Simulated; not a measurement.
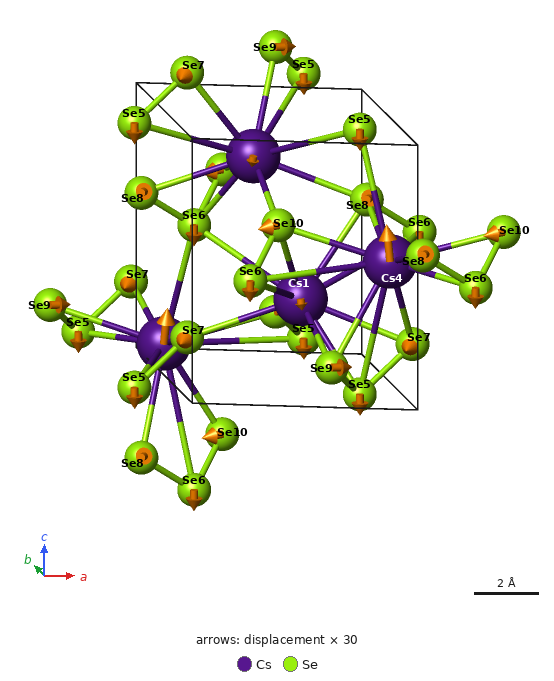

This is a relaxation of crystalline Cs2Se3 (built on the database_36 type). The starting structure is drawn; orange arrows show the displacements (the part carried along by the change of the cell is left out), 30 times their true length.

The picture is a ball-and-stick view of the cell of the calculation, seen slightly off an axis.

Case: structure reported for this formula (Cmc2_1, No. 36).

These are results of DFT PBE, scalar-relativistic, plane waves, PAW, not measurements.

Input file:
```yaml
crystal:
  lattice:
    - [4.0349196134, -5.8718851502, 0.0]
    - [4.0349196134, 5.8718851502, 0.0]
    - [0.0, 0.0, 8.5931282662]
  atoms:
    - { symbol: Cs, position: [0.5839579697, 0.4160420303, 0.3208294452] }
    - { symbol: Cs, position: [0.4160420303, 0.5839579697, 0.8208294452] }
    - { symbol: Cs, position: [0.0982711517, 0.9017288483, 0.037652431] }
    - { symbol: Cs, position: [0.9017288483, 0.0982711517, 0.537652431] }
    - { symbol: Se, position: [0.7940736483, 0.2059263517, 0.0104130985] }
    - { symbol: Se, position: [0.2059263517, 0.7940736483, 0.5104130985] }
    - { symbol: Se, position: [0.0767527525, 0.400930985, 0.1660525127] }
    - { symbol: Se, position: [0.9232472475, 0.599069015, 0.6660525127] }
    - { symbol: Se, position: [0.599069015, 0.9232472475, 0.1660525127] }
    - { symbol: Se, position: [0.400930985, 0.0767527525, 0.6660525127] }
basis:
  ecutwfc: 420
kpoints:
  mp_grid: { grid: [4, 4, 4] }
hamiltonian:
  xc: pbe
scf:
  occupations: { method: gaussian, width: 0.02 }
output:
  forces: true
  stress: true
  eigenvalues: true
  write_density: true
  write_potential: true
  elf: true
  volumetric_format: npy
relax:
  adjacent_minimum: "off"
  f_tol: 0.01
  max_steps: 80
  cell: { stress_tol: 0.05 }
```

Run as
```bash
dft run input.yaml --threads 1 --pin off --max-ram 2560MiB --backend cpu --events-out ev --progress --plain --runs-dir out
```

Question: Which element moves most?

Answer: Caesium: up to 0.040 Å, against 0.024 Å for selenium.

Question: What happened in the run?

Answer: The largest moves relative to the cell, 0.040 Å, are those of Cs3 and Cs4. Cs3 goes roughly along +c. By element the largest moves are Cs 0.040 Å, Se 0.024 Å. The volume changes by +0.1 %, with a = b 7.125 → 7.150 Å (+0.4 %), c 8.593 → 8.526 Å (−0.8 %), γ 111.0° → 110.8°. Some distances before and after: Cs3–Se6 4.255 → 4.164 Å, Cs3–Se5 4.650 → 4.676 Å, Cs3–Se6 (another image) 4.704 → 4.729 Å, Cs3–Se5 (another image) 3.580 → 3.598 Å. The space group stays Cmc2_1 (No. 36). After 3 accepted moves (4 points after the start) the energy has fallen by 2.5 meV per cell of the calculation. The largest force component goes from 0.033 to 0.0066 eV/Å. The pressure goes from 0.03 to −0.01 GPa. The SCF was repeated once at an unchanged geometry on a basis and grid sized afresh for the cell, which shifted the energy by less than 0.05 meV per cell of the calculation at most. Cost: 4.9 min on 1 thread of Intel(R) Xeon(R) Platinum 8488C (Sapphire Rapids), on a shared host, peak memory 0.89 GiB.
